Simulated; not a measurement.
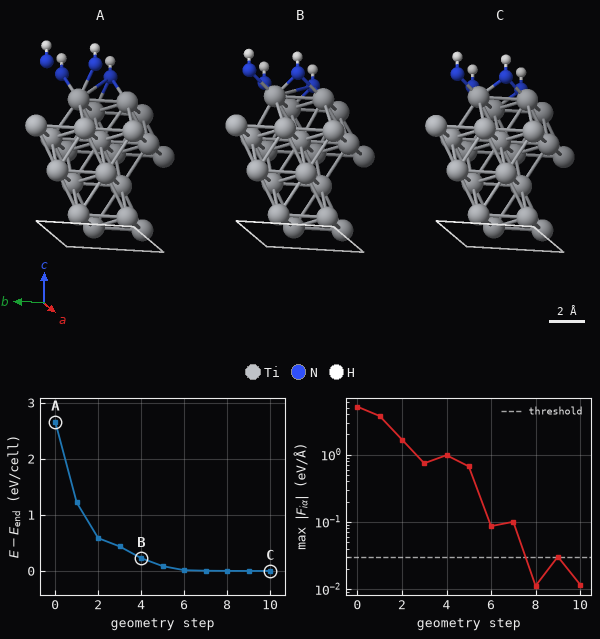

Frames of a constrained relaxation of a slab of composition Ti₄HN (cut from the Fm-3m phase), marked on the history of the run. The picture is a ball-and-stick view of the 2 × 2 repeat of the cell, outlined in the plane, without the vacuum, seen from a free direction.

Case: NH put at a bridge Ti-Ti site. The slab is the (1 1 1) face of Ti with NH on it. 2 atoms are held fixed.

Level of theory: DFT PBEsol, scalar-relativistic, plane waves, PAW. (plane-wave cutoff 420 eV; k-point mesh 12 × 12 × 1; occupations gaussian; smearing width 0.1 eV; no spin polarisation; dipole correction; atoms relaxed in a fixed cell; force threshold 0.03 eV/Å; at most 70 steps)

Question: Describe the path.

Answer: The energy falls by 2.663 eV per cell of the calculation in 10 geometry steps. Largest force component left free by the constraints: 5.2 eV/Å at the start, 0.012 eV/Å at the end. The largest move is that of the N atom, 1.03 Å at 54° to the normal (−c side). Largest moves by element: N 1.03 Å, H 0.93 Å, Ti 0.14 Å. The lattice vectors keep their values. Some distances before and after: N–Ti 3.079 → 1.973 Å, N–Ti 3.079 → 3.479 Å, N–Ti 2.317 → 1.971 Å, Ti–Ti 2.744 → 2.874 Å. New near contacts form, among them: N–Ti (3.08 → 1.97 Å). Bond angles that change, for instance: Ti–N–H 150.4° → 121.8°, Ti–N–Ti 76.5° → 93.4°, Ti–N–H 132.2° → 123.3°. From step 0 to 4: the N atom moves most (0.54 Å), energy −2.434 eV per cell of the calculation. From step 4 to 10: the N atom moves most (0.64 Å), energy −0.229 eV per cell of the calculation.

Limits of the set-up: the periodic images lie only 2.9 Å apart, so the values are limited by the cell's size.

The PBEsol relaxation behind this (6 atoms in its input) took 5.5 min on 2 threads of Arm Neoverse V1, with a peak memory of 0.73 GiB. The command was `dft run input.yaml --threads 2 --pin off --max-ram 5120MiB --backend cpu --events-out ev --progress --plain --runs-dir out`. The host was shared with other jobs. The program was a development build.
